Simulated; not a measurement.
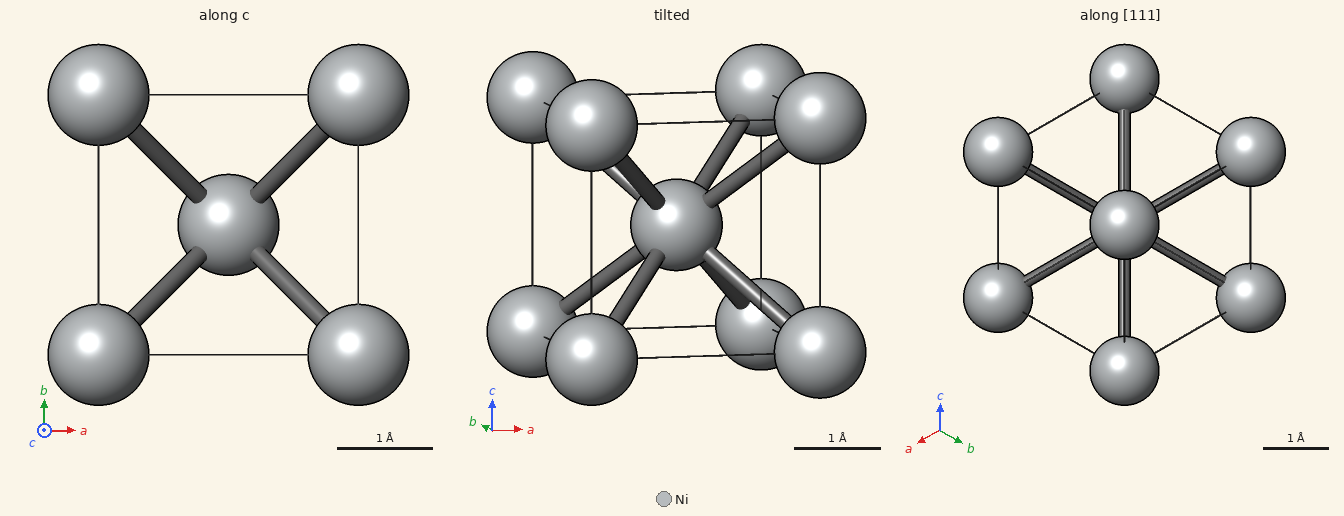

A ball-and-stick rendering, viewed along the c axis, slightly off an axis and along [111]. The conventional unit cell is drawn as a box.

Bonds shown: Ni–Ni up to 2.67 Å (cut-off distances).

Question: How many atoms count towards one cell?

Answer: 2 (nickel), counting shared atoms by their share.

Question: Which Bravais lattice does it have?

Answer: Body-centred cubic.

Question: What is the name of this structure type?

Answer: Body-centred cubic (W type).

It goes back to a structure listed in the Materials Project. Atoms and cell were optimised with the program, DFT PBEsol, scalar-relativistic, plane waves, PAW.

The PBEsol cell relaxation behind this took 50 s of wall time on one thread (processor not recorded). The program was a development build.
